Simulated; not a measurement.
# Calculations on ScPt

**1. Relaxation**

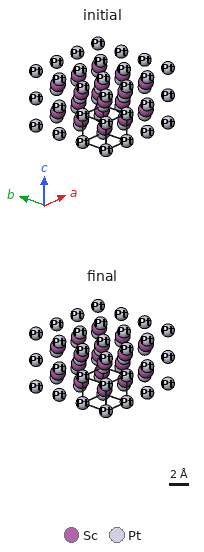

The structure of a crystal of ScPt (set up in P4/mmm) before (top) and after (bottom) a relaxation, at one scale.

The picture is a spheres-only view of the cell of the calculation, repeated 3 × 3 × 2 with one cell outlined, seen from a free direction.

Case: biaxial strain in the a-b plane of +3.0 %; c and atoms relaxed.

These are results of an electronic-structure code, DFT r2SCAN, scalar-relativistic, plane waves, PAW, not measurements. Settings: plane-wave cutoff 500 eV; k-point mesh 12 × 12 × 12; occupations gaussian; smearing width 0.1 eV; no spin polarisation; cell relaxed at fixed a, b, gamma; force threshold 0.008 eV/Å; at most 40 steps.

**Summarise the run.**

The energy falls by 17.2 meV per cell of the calculation in 3 accepted moves (4 points after the start). All forces vanish by symmetry, so only the cell relaxes. The pressure goes from −5.70 to −2.35 GPa. At 1 point the geometry stayed and the basis and grid were re-selected for the new cell (energy shift of 0.5 meV per cell of the calculation at most each time). The atoms keep their places relative to the cell (all moves are under 0.005 Å). Cell: a = b unchanged at 3.383 Å, c 3.225 → 3.140 Å (−2.6 %). Volume −2.6 %. Among the contacts that change: Pt–Pt 3.225 → 3.140 Å, Sc–Sc 3.225 → 3.140 Å, Pt–Sc 2.885 → 2.861 Å. The space group stays P4/mmm (No. 123). The run took roughly 30 core-seconds on a shared host.

**2. Relaxation**

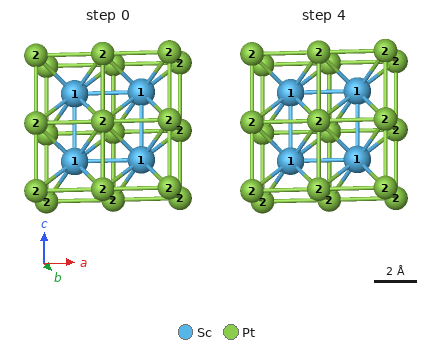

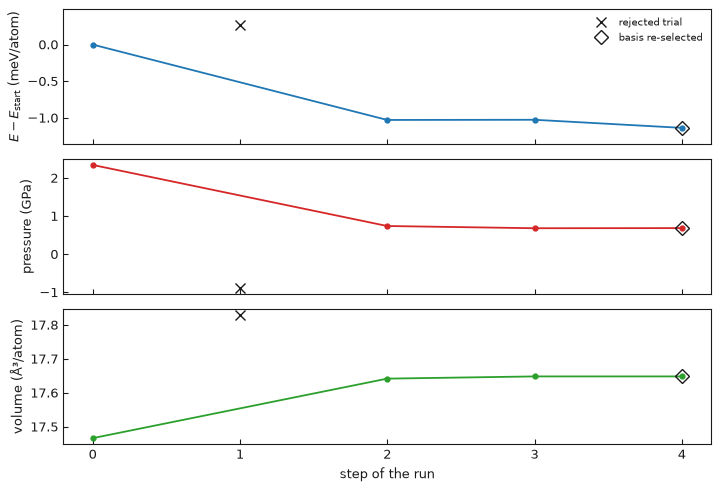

First and last geometry of a relaxation of crystalline ScPt (set up in P4/mmm), with the history of the run. Style: ball-and-stick. Shown: the cell of the calculation, repeated 2 × 1 × 2 with one cell outlined, from a free direction.

Case: biaxial strain in the a-b plane of -1.0 %; c and atoms relaxed.

These are results of DFT r2SCAN, scalar-relativistic, plane waves, PAW, not measurements. Settings: plane-wave cutoff 500 eV; k-point mesh 12 × 12 × 12; occupations gaussian; smearing width 0.1 eV; no spin polarisation; cell relaxed at fixed a, b, gamma; force threshold 0.008 eV/Å; at most 40 steps.

What do the curves and the structures tell?

It converged. After 2 accepted moves (4 points after the start) the energy has fallen by 1.1 meV per atom. All forces vanish by symmetry, so only the cell relaxes. The pressure goes from 2.34 to 0.68 GPa. The line search rejected the trial step at point 1 of the run, counted from 0. At 1 point the geometry stayed and the basis and grid were re-selected for the new cell (energy shift of 0.1 meV per atom at most each time). The atoms keep their places relative to the cell (all moves are under 0.005 Å). The drawn cell changes as follows: a = b unchanged at 3.252 Å, c 3.304 → 3.338 Å (+1.0 %); the volume changes by +1.0 %. Among the contacts that change: Pt2–Pt2 3.304 → 3.338 Å, Sc1–Sc1 3.304 → 3.338 Å, Sc1–Pt2 2.831 → 2.841 Å. The space group stays P4/mmm (No. 123). The run took of the order of 30 core-seconds on a shared host.

```csv
step,"E − E(0), meV/atom","pressure, GPa","volume, Å³/atom",note
0,0.00,2.34,17.466,
1,0.26,-0.89,17.829,rejected
2,-1.03,0.74,17.642,
3,-1.03,0.68,17.648,
4,-1.14,0.68,17.648,"same geometry, new basis"
```

**3. A change**

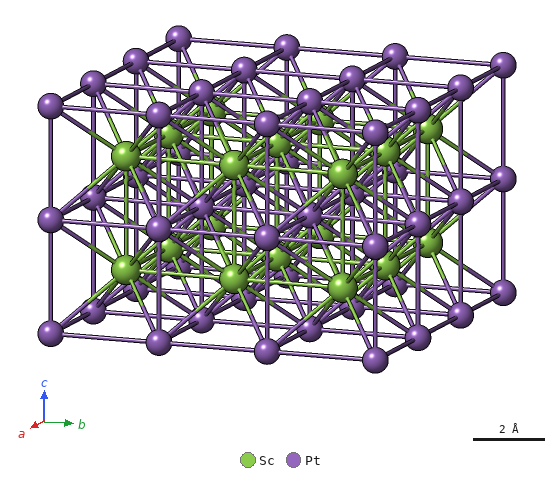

Reference structure: a crystal of ScPt (set up in Pm-3m). Style: ball-and-stick. Shown: the cell of the calculation, repeated 3 × 3 × 2 with one cell outlined, slightly off an axis.

Level of theory: DFT r2SCAN, scalar-relativistic, plane waves, PAW. Set-up: plane-wave cutoff 500 eV; k-point mesh 12 × 12 × 12; occupations gaussian; smearing width 0.1 eV; no spin polarisation.

The variant: Biaxial strain in the a–b plane, +3.0 %, is applied. The c axis and the atoms are relaxed.

Question: What does the calculation give for the changed structure?

Answer: The energy rises by 6.0 meV per atom. Pressure: 0.2 GPa before, −2.3 GPa after. The principal stresses (compression positive) are 0.0 GPa along c and −3.5 GPa across it. The drawn cell changes as follows: a = b 3.284 → 3.383 Å (+3.0 %), c 3.284 → 3.140 Å (−4.4 %); the volume changes by +1.4 %. No atom moves by more than 0.005 Å relative to the cell. Near-neighbour distances before and after: Sc–Sc 3.284 → 3.140 to 3.383 Å, Pt–Pt 3.284 → 3.140 to 3.383 Å, Pt–Sc 2.844 → 2.861 Å. The space group (tolerance 0.01 Å) goes from Pm-3m (No. 221) to P4/mmm (No. 123).

Drawn alike, the variant:

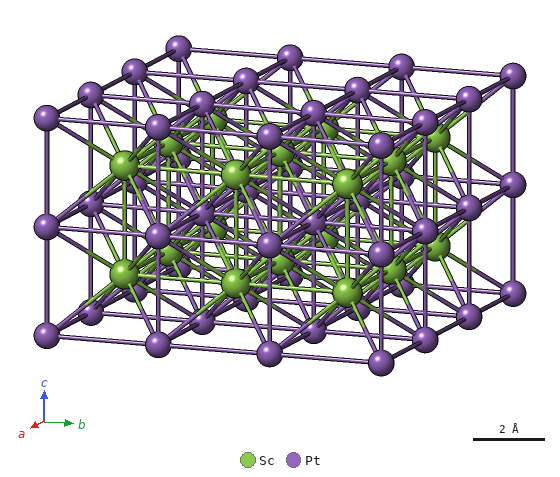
